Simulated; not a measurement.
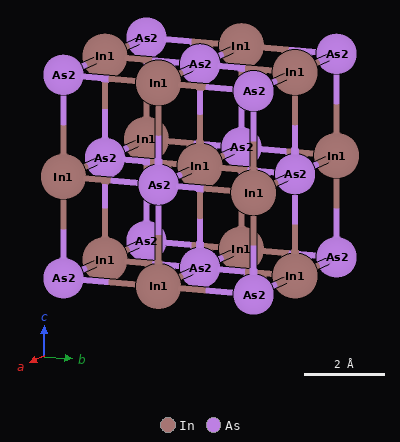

Figure 1. The structure (ball-and-stick view of the cell 4 times as large as that of the calculation, set on its symmetry axes, seen slightly off an axis; atoms are numbered from 1 in the order of the input).

# Two runs on InAs

System: InAs (Fm-3m, 2 atoms in the cell).
Method of run A: DFT PBEsol, scalar-relativistic, plane waves, PAW, no spin polarisation.

The structure derives from a Materials Project entry. Text and figures count atoms from 1; the logs count them from 0 in places.

## Input, run A
```yaml
crystal:
  lattice:
    - [0.0, 2.6003469188, 2.6003469188]
    - [2.6003469188, 0.0, 2.6003469188]
    - [2.6003469188, 2.6003469188, 0.0]
  atoms:
    - { symbol: In, position: [0.5, 0.5, 0.5] }
    - { symbol: As, position: [0.0, 0.0, 0.0] }
basis:
  ecutwfc: 420
kpoints:
  mp_grid: { grid: [18, 18, 18] }
hamiltonian:
  xc: pbesol
scf:
  occupations: { method: gaussian, width: 0.15 }
output:
  forces: true
  stress: true
  eigenvalues: true
```

Launched with:
```bash
dft run input.yaml --threads 2 --pin off --max-ram 5120MiB --backend cpu --events-out ev --progress --plain --runs-dir out
```

Hardware: 2 threads of Intel Xeon @ 2.50GHz (Skylake/Cascade Lake), 189 GiB of memory available, shared host.

## Output, shortened to warnings, some set-up lines, iterations and results (run A)
```
Basis set: ecut = 420 eV, 701 PW (Γ), exchange–correlation on 50×50×50 points (8 copies of the dense FFT grid, shifted against one another)
Symmetry: 48 space group operations
k-points: 195 of 5832
Initial density: superposition of atomic densities (neutral atoms: chi_scale 0, normalization atom), corrected by the library's trained network
[...]
SCF iter   1: F=—  HF=-10337.767736 eV  |F-HF|=—  |Δ(HF+E_count)|=         —  Δρ=5.91e-3  dr2=1.18e-2  ethr=1.77e-3  ⟨swp⟩=5.1  Hψ=17121  notcnv=0
SCF iter   2: F=—  HF=-10337.763908 eV  |F-HF|=—  |Δ(HF+E_count)|=   3.83e-3  Δρ=3.34e-3  dr2=4.14e-3  ethr=4.22e-5  ⟨swp⟩=1.2  Hψ=5530  notcnv=0
SCF iter   3: F=—  HF=-10337.762544 eV  |F-HF|=—  |Δ(HF+E_count)|=   1.36e-3  Δρ=7.30e-4  dr2=2.74e-4  ethr=1.48e-5  ⟨swp⟩=2.9  Hψ=5313  notcnv=0
SCF iter   4: F=—  HF=-10337.762468 eV  |F-HF|=—  |Δ(HF+E_count)|=   7.66e-5  Δρ=2.95e-4  dr2=2.71e-5  ethr=9.77e-7  ⟨swp⟩=2.0  Hψ=6247  notcnv=0
SCF iter   5: F=—  HF=-10337.762466 eV  |F-HF|=—  |Δ(HF+E_count)|=   1.65e-6  Δρ=7.85e-5  dr2=2.72e-6  ethr=9.67e-8  ⟨swp⟩=2.8  Hψ=6226  notcnv=0
SCF iter   6: F=—  HF=-10337.762466 eV  |F-HF|=—  |Δ(HF+E_count)|=   4.54e-7  Δρ=3.32e-5  dr2=3.03e-7  ethr=9.72e-9  ⟨swp⟩=2.0  Hψ=6249  notcnv=0
SCF iter   7: F=-10337.762465 eV  HF=-10337.762465 eV  |F-HF|=1.75e-8  |Δ(HF+E_count)|=   2.30e-7  Δρ=8.19e-6  dr2=3.28e-8  ethr=3.57e-10  ⟨swp⟩=5.3  Hψ=16201  notcnv=0
SCF 1 converged in 7 iterations: F = -10337.762465 eV  dr2 = 3.28e-8
SCF converged after 7 iterations
Free energy (F): -10337.762465 eV
Harris-Foulkes:  -10337.762465 eV  (|F-HF|=1.75e-8)
Internal energy: -10337.753238 eV  (E = F + TS)
E sigma→0 (E₀):  -10337.757852 eV
Entropy (-TS):   -0.009227 eV (-4.614 meV/atom)
Fermi energy:    14.970896 eV
--- Per-component energies (eV) ---
  E_band       = -130.401536
  E_kinetic    = 356.508618
  E_local      = -2335.001052  (includes V_loc(G=0)·N_el)
  E_nonlocal   = -299.376721
  E_hartree    = 1202.190031
  E_xc         = -297.221111
  E_vxc        = -185.776383  (∫ρ·V_xc dr)
  E_paw        = -5876.869266  (= ΣΔE_a)
  E_vpaw       = -71.141189  (= ΣTr[D̂ρ^β])
  E_aug_tail   = 0.000034  (compensation charges beyond the density's cutoff)
  E_ewald      = -3089.186103
  E_core_change = 1.202331  (= ΣΔE_core)
  E_smearing   = -0.009227  (= −TS)
  E_closure    = -0.000000  (closes the sum)
  Σ components = -10337.762465   (vs F -10337.762465, Δ=0.00e0)
--- Forces (eV/Å), atoms counted from 1 ---
  atom   1  In     0.00000000    -0.00000000     0.00000000
  atom   2  As    -0.00000000     0.00000000     0.00000000
  max |Σ_I F_I| component: 6.06e-29 eV/Å
--- Stress (GPa, compression-positive) ---
       32.508917       0.000000       0.000000
       -0.000000      32.508917       0.000000
        0.000000       0.000000      32.508917
  P = ⅓ Tr σ = 32.5089 GPa (325.089 kbar)
```

The input of run B differs as follows (lines with − go, lines with + come):
```diff
-  ecutwfc: 420
+  ecutwfc: "51.4 Ry"
-  mp_grid: { grid: [18, 18, 18] }
+  mp_grid: { grid: [6, 6, 6] }
+  mixing: { preconditioner: kerker }
```

What does this change do to the results?

The free energy of run B is 10.2 meV per atom lower, the joint effect of these numerical settings. The pressure goes from 32.51 to 32.77 GPa. The number of SCF iterations is the same. The irreducible k-points go from 195 to 16. The plane waves at Γ go from 701 to 1459. On the same kind of shared host run B took about 0.22 times as long.

## Output, shortened to warnings, some set-up lines, iterations and results (run B)
```
Basis set: ecut = 699.3326265218916 eV, 1459 PW (Γ), exchange–correlation on 64×64×64 points (8 copies of the dense FFT grid, shifted against one another)
Symmetry: 48 space group operations
k-points: 16 of 216
Initial density: superposition of atomic densities (neutral atoms: chi_scale 0, normalization atom), corrected by the library's trained network
[...]
SCF iter   1: F=—  HF=-10337.789730 eV  |F-HF|=—  |Δ(HF+E_count)|=         —  Δρ=6.94e-3  dr2=1.60e-2  ethr=1.77e-3  ⟨swp⟩=5.1  Hψ=1420  notcnv=0
SCF iter   2: F=—  HF=-10337.785023 eV  |F-HF|=—  |Δ(HF+E_count)|=   4.71e-3  Δρ=3.98e-3  dr2=5.73e-3  ethr=5.73e-5  ⟨swp⟩=1.1  Hψ=430  notcnv=0
SCF iter   3: F=—  HF=-10337.783047 eV  |F-HF|=—  |Δ(HF+E_count)|=   1.98e-3  Δρ=8.37e-4  dr2=3.96e-4  ethr=2.05e-5  ⟨swp⟩=2.9  Hψ=434  notcnv=0
SCF iter   4: F=—  HF=-10337.782896 eV  |F-HF|=—  |Δ(HF+E_count)|=   1.51e-4  Δρ=3.21e-4  dr2=3.31e-5  ethr=1.41e-6  ⟨swp⟩=2.0  Hψ=512  notcnv=0
SCF iter   5: F=—  HF=-10337.782882 eV  |F-HF|=—  |Δ(HF+E_count)|=   1.48e-5  Δρ=7.24e-5  dr2=2.09e-6  ethr=1.18e-7  ⟨swp⟩=2.0  Hψ=512  notcnv=0
SCF iter   6: F=—  HF=-10337.782881 eV  |F-HF|=—  |Δ(HF+E_count)|=   8.75e-7  Δρ=2.72e-5  dr2=1.87e-7  ethr=7.45e-9  ⟨swp⟩=2.0  Hψ=514  notcnv=0
SCF iter   7: F=-10337.782881 eV  HF=-10337.782881 eV  |F-HF|=8.05e-9  |Δ(HF+E_count)|=   1.06e-7  Δρ=7.50e-6  dr2=2.61e-8  ethr=3.57e-10  ⟨swp⟩=5.2  Hψ=1256  notcnv=0
SCF 1 converged in 7 iterations: F = -10337.782881 eV  dr2 = 2.61e-8
SCF converged after 7 iterations
Free energy (F): -10337.782881 eV
Harris-Foulkes:  -10337.782881 eV  (|F-HF|=8.05e-9)
Internal energy: -10337.770144 eV  (E = F + TS)
E sigma→0 (E₀):  -10337.776512 eV
Entropy (-TS):   -0.012737 eV (-6.368 meV/atom)
Fermi energy:    14.947346 eV
--- Per-component energies (eV) ---
  E_band       = -130.538213
  E_kinetic    = 356.537368
  E_local      = -2334.855627  (includes V_loc(G=0)·N_el)
  E_nonlocal   = -299.489064
  E_hartree    = 1202.030315
  E_xc         = -297.365456
  E_vxc        = -185.938071  (∫ρ·V_xc dr)
  E_paw        = -5876.643908  (= ΣΔE_a)
  E_vpaw       = -70.857998  (= ΣTr[D̂ρ^β])
  E_aug_tail   = -0.000001  (compensation charges beyond the density's cutoff)
  E_ewald      = -3089.186103
  E_core_change = 1.202331  (= ΣΔE_core)
  E_smearing   = -0.012737  (= −TS)
  E_closure    = -0.000000  (closes the sum)
  Σ components = -10337.782881   (vs F -10337.782881, Δ=0.00e0)
--- Forces (eV/Å), atoms counted from 1 ---
  atom   1  In     0.00000000    -0.00000000    -0.00000000
  atom   2  As    -0.00000000     0.00000000    -0.00000000
  max |Σ_I F_I| component: 5.99e-29 eV/Å
--- Stress (GPa, compression-positive) ---
       32.766468       0.000000       0.000000
        0.000000      32.766468       0.000000
       -0.000000       0.000000      32.766468
  P = ⅓ Tr σ = 32.7665 GPa (327.665 kbar)
```

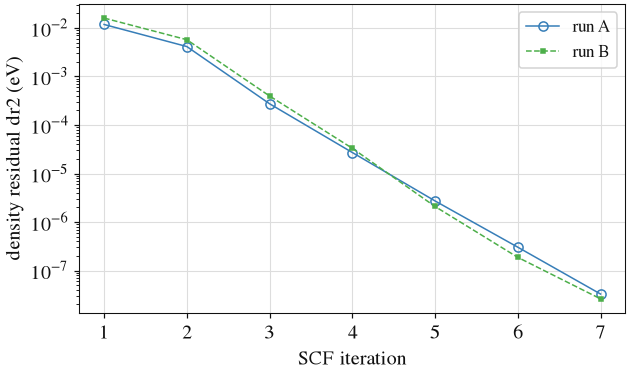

Figure 2. Convergence of the two runs: density residual dr2 against the SCF iteration. Run A takes 7 iterations in all, and run B takes 7.

## The two runs side by side

| quantity | run A | run B |
| --- | --- | --- |
| outcome | converged | converged |
| free energy per atom (eV) | −5168.8812 | −5168.8914 |
| energy per atom, smearing taken to zero (eV) | −5168.8789 | −5168.8883 |
| gap on the mesh (eV) | 0.00 | 0.00 |
| pressure (GPa) | 32.51 | 32.77 |
| largest force (eV/Å) | 0.000 | 0.000 |
| SCF iterations | 7 | 7 |
| irreducible k-points | 195 | 16 |
| plane waves at Γ | 701 | 1459 |
| wall time (shared host) | 12 s | 2.8 s |

For run A: The cell is under a pressure of 33 GPa at this level, so it is not at its volume of zero pressure. For run B: These settings are looser than, or depart from, a standard set-up, so the numbers are not reference values for this system.
